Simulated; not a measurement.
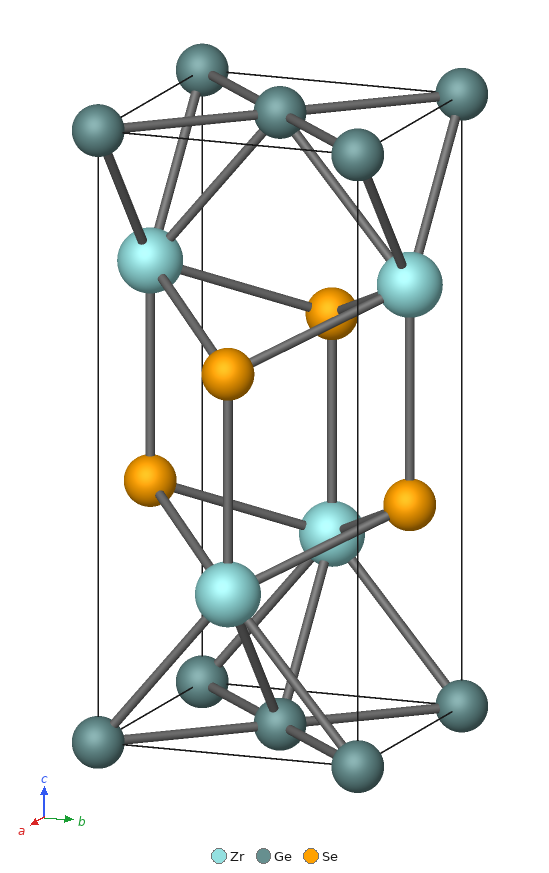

The image is a ball-and-stick drawing of a crystal, viewed slightly off an axis. The edges of the conventional unit cell are marked.

ZrGeSe, PbFCl type, space group P4/nmm (No. 129), a = 3.730 Å, b = 3.730 Å, c = 8.392 Å, α = 90.00°, β = 90.00°, γ = 90.00°. Starting structure: a structure as deposited in the Crystallography Open Database. Earlier steps of the study may have refined or changed the cell and positions. An electronic-structure calculation with the program was run on it.

This one geometry was computed with an electronic-structure code (DFT, plane waves, PAW) at four levels of theory: PBE, PBE with spin-orbit coupling, PBEsol and r2SCAN.

Question: Which level gives the highest pressure at this volume, and what does that say about its equilibrium volume?

Answer: Highest: PBE (0.0 GPa) and PBE with spin-orbit coupling (0.0 GPa), which points to the largest equilibrium volume. Lowest, with the smallest volume: PBEsol (-4.4 GPa). Levels within 0.5 GPa of each other can't be told apart.

Question: How does the band gap change with the level of theory?

Answer: All levels give a metal.

Question: Collect the results in a table.

Answer:
| level | cutoff (eV) | k-mesh of the run's cell | gap (eV) | pressure (GPa) |
| --- | --- | --- | --- | --- |
| PBE | 420 | 10×10×4 | metal | 0.0 |
| PBE with spin-orbit coupling | 420 | 10×10×4 | metal | 0.0 |
| PBEsol | 420 | 10×10×4 | metal | -4.4 |
| r2SCAN | 500 | 10×10×4 | metal | -1.1 |

Gaps are taken on the k-mesh, the band path or extra points of each run.

Wall time of the runs with 6 atoms in the input: PBEsol single point, 59 s; r2SCAN single point, 73 s; PBE single point with spin-orbit coupling, 2.4 min; PBE single point, 2.5 min. They ran on one thread of Arm Neoverse V1 (where recorded). Launch command: `dft run input.yaml --threads 1 --pin off --max-ram 2560MiB --backend cpu --events-out ev --progress --plain --runs-dir out`. The times give a sense of scale, and aren't a controlled comparison. Some hosts were shared with other jobs. The program was a development build.
